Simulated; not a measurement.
System SnO2 (space group P4_2/mnm, No. 136); source of the atomic positions: the end point of a relaxation with DFT PBE, scalar-relativistic, plane waves, PAW; the starting structure was generated, so it need not be a known form of this composition.

Space group P4_2/mnm (No. 136). a = 4.828 Å, b = 4.828 Å, c = 3.237 Å, α = 90.00°, β = 90.00°, γ = 90.00°
```
atom  site  symmetry       x       y       z
  Sn    2b      m.mm  0.5000  0.5000  0.0000
   O    4g      m.2m  0.6935  0.6935  0.5000
```

Bonds are taken as O–Sn below 2.4 Å; no other contact counts. Atoms with one bond or none are removed and atoms with two bonds are replaced by edges, until no such atom is left.

Derive the underlying net.

The result is a binodal (3,6)-connected, three-periodic net: O is a 3-connected node; Sn is a 6-connected node, in the ratio 2:1. It is the rtl net, known from rutile. It is a single net, without interpenetration.

| node | links | point symbol | coordination sequence |
| --- | --- | --- | --- |
| O | 3 | 4.6^2 | 3 14 19 62 51 144 |
| Sn | 6 | 4^2.6^10.8^3 | 6 10 38 34 102 74 |

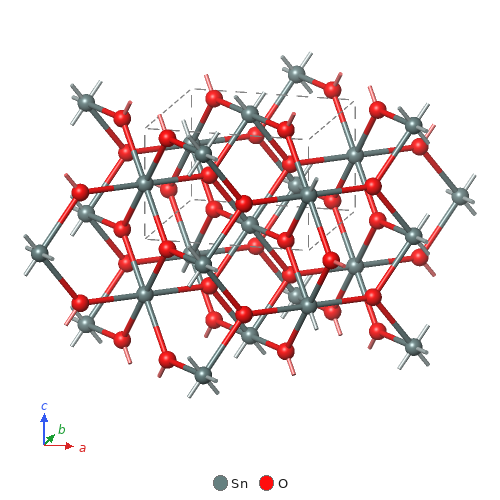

Nodes are coloured by element. Short stubs are edges that leave the cut-out.

Run time: a run of the PBE cell relaxation behind this (6 atoms in its input) took 31 s on one thread of AMD EPYC 7R43 (Zen 3), with a peak memory of 0.46 GiB. The command was `dft run input.yaml --threads 1 --pin off --max-ram 2560MiB --backend cpu --events-out ev --progress --plain --runs-dir out`. The host was shared with other jobs. The program was a development build.
